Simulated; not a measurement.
**A Fermi-surface study of BiRh in space group P6_3/mmc**

```cif
data_structure
_symmetry_space_group_name_H-M 'P 1'
_symmetry_Int_Tables_number 1
_cell_length_a 4.0940
_cell_length_b 4.0940
_cell_length_c 5.6630
_cell_angle_alpha 90.000
_cell_angle_beta 90.000
_cell_angle_gamma 120.000
_cell_volume 82.20
loop_
_atom_site_label
_atom_site_type_symbol
_atom_site_fract_x
_atom_site_fract_y
_atom_site_fract_z
_atom_site_occupancy
Bi1 Bi 0.33333 0.66667 0.25000 1
Bi2 Bi 0.66667 0.33333 0.75000 1
Rh1 Rh 0.00000 0.00000 0.00000 1
Rh2 Rh 0.00000 0.00000 0.50000 1
```

Level of theory: DFT PBE, scalar-relativistic, plane waves, PAW; levels and slopes on a dense k mesh at the converged density. No spin polarisation. Mesh 30×30×18, interpolated with the band slopes. The geometry was not relaxed (residual pressure 6 GPa).

Part 1: The sheets

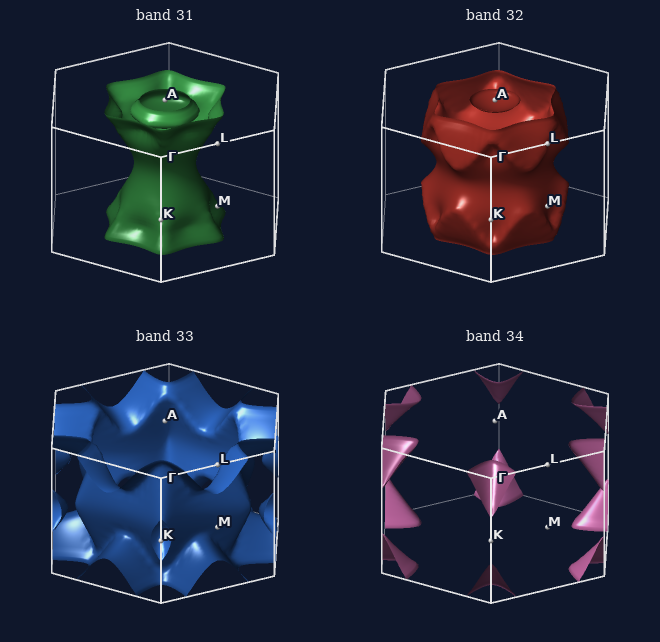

The figure shows the computed Fermi surface of this crystal. Each panel holds one band. The brighter face of a sheet looks towards empty states.

Question: Describe the Fermi surface sheet by sheet.

Answer: Four bands cross the Fermi level; this is a three-dimensional metal.

Band 31: one electron pocket centred at A (2.0 % of the zone) and one open hole tube parallel to Γ–A.
Band 32: one electron pocket centred at A (0.37 % of the zone) and one open hole tube parallel to Γ–A.
Band 33: two hole pockets centred at K (each 0.25 % of the zone) and a multiply connected open sheet, with filled and empty regions both running through the repeated zones in all directions (the band is filled at H and M and empty at Γ, A, K and L).
Band 34: two electron pockets centred at H (each 1.8 % of the zone).
A pocket cut by a face of the zone is counted once with the part on the opposite face.
The shape of the surface of band 31 and band 33 changes its kind within 0.04 eV of this level, so small parts may appear, vanish, join or separate.

Question: How large are the density of states and the plasma frequency?

Answer: The density of states at the Fermi level is 2.5 states/eV per primitive cell. The intraband plasma frequencies along the cartesian axes x, y and z of the cell as given are 6.5, 6.5 and 5.0 eV.

Part 2: Weight on the atoms

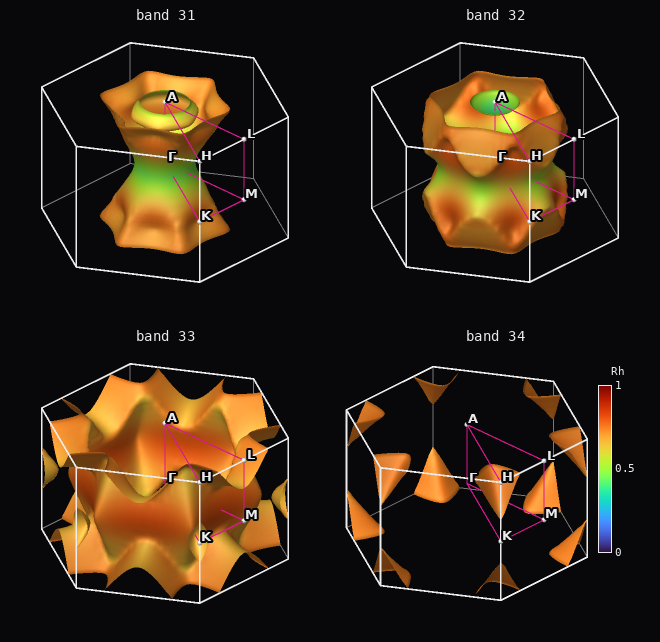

Fermi surface of this crystal, coloured by the weight of the states on Rh (Voronoi cells).

Question: On which elements do the states at the Fermi level lie?

Answer: Band 31: Rh (68 %) and Bi (32 %). Band 32: Rh (69 %) and Bi (31 %). Band 33: Rh (72 %) and Bi (28 %). Band 34: Rh (74 %) and Bi (26 %).

Part 3: Cuts and bands

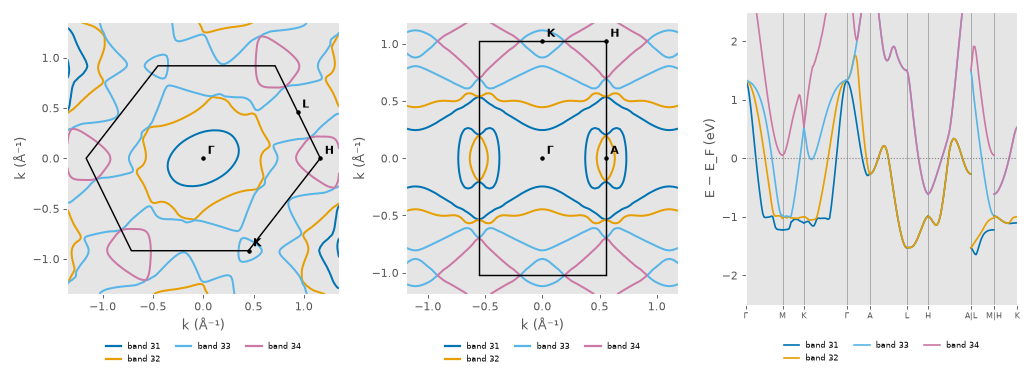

This crystal: cuts through the Fermi surface in the plane through Γ, H and L and the plane through Γ, A and K, and the bands that cross the Fermi level.

Question: For each band, read its level at the labelled points (eV from the Fermi level).

Answer:
```json
{"band": "band 31", "Γ": "+1.32", "A": "−0.27", "K": "−1.10", "H": "−0.99", "M": "−1.22", "L": "−1.53"}
{"band": "band 32", "Γ": "+1.34", "A": "−0.27", "K": "−1.00", "H": "−0.99", "M": "−1.02", "L": "−1.53"}
{"band": "band 33", "Γ": "+1.34", "A": "above", "K": "+0.53", "H": "−0.61", "M": "−0.98", "L": "+1.50"}
{"band": "band 34", "Γ": "above", "A": "above", "K": "+0.53", "H": "−0.61", "M": "+0.05", "L": "+1.50"}
```

Negative values are filled states; "above" and "below" lie outside the plotted window.

Spin-orbit coupling is left out; with Bi and Rh it can split, shift or remove sheets. Necks and pockets thinner than about two mesh steps aren't resolved, so separate pockets may in truth be joined.

Time for the whole run: 44 s on 1 thread of AMD EPYC 9R45 96-Core Processor (Zen 5), on a shared host, peak memory 1.4 GiB.
